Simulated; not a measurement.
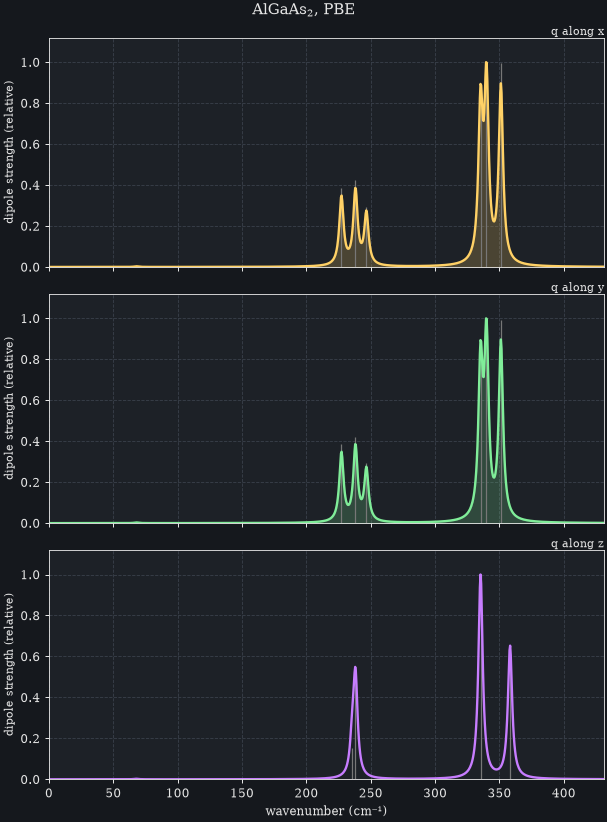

The picture above shows the polar optical modes, transverse and longitudinal, for each direction of approach to the zone centre for AlGaAs₂, space group R3m (No. 160). Lines are broadened by Lorentzians of 4 cm⁻¹ full width; each panel is scaled to its strongest line.

Starting cell:
```cif
data_structure
_symmetry_space_group_name_H-M 'P 1'
_symmetry_Int_Tables_number 1
_cell_length_a 7.0723
_cell_length_b 7.0723
_cell_length_c 7.0723
_cell_angle_alpha 33.566
_cell_angle_beta 33.566
_cell_angle_gamma 33.566
_cell_volume 96.32
loop_
_atom_site_label
_atom_site_type_symbol
_atom_site_fract_x
_atom_site_fract_y
_atom_site_fract_z
_atom_site_occupancy
Al1 Al 0.99974 0.99974 0.99974 1
Ga1 Ga 0.50015 0.50015 0.50015 1
As1 As 0.12463 0.12463 0.12463 1
As2 As 0.62548 0.62548 0.62548 1
```

Method: optical phonons of an insulator on the approach to the zone centre along x, y and z with the field of polar modes, imaginary frequencies are negative; plane waves with PAW datasets. Level: PBE, no spin polarisation.

```json
{"setting": "wave cutoff", "value": "420 eV"}
{"setting": "k mesh", "value": "12×12×12"}
{"setting": "occupations", "value": "fixed"}
{"setting": "volume relative to the relaxed cell", "value": "1.02"}
```

**Where do the polar lines stronger than 2 % of the strongest lie for each direction?**

Along x the polar lines lie at 227.2, 238.1, 246.6, 335.3, 339.9, 351.1 cm⁻¹; along y the polar lines lie at 227.2, 238.1, 246.6, 335.3, 339.9, 351.1 cm⁻¹; along z the polar lines lie at 235.6, 238.1, 335.3, 358.2 cm⁻¹.

Note: a crossing between the sampled k points may be missed; response not fully shown to be converged on the k mesh.

The PBE phonon run behind this needed 13 min on 2 threads of Intel Xeon 6975P-C (Granite Rapids), with a peak memory of 5.2 GiB. The command was `dft run input.yaml --threads 2 --pin off --max-ram 7168MiB --backend cpu --events-out ev --progress --plain --runs-dir out`. The host was shared, and the program was a development build.
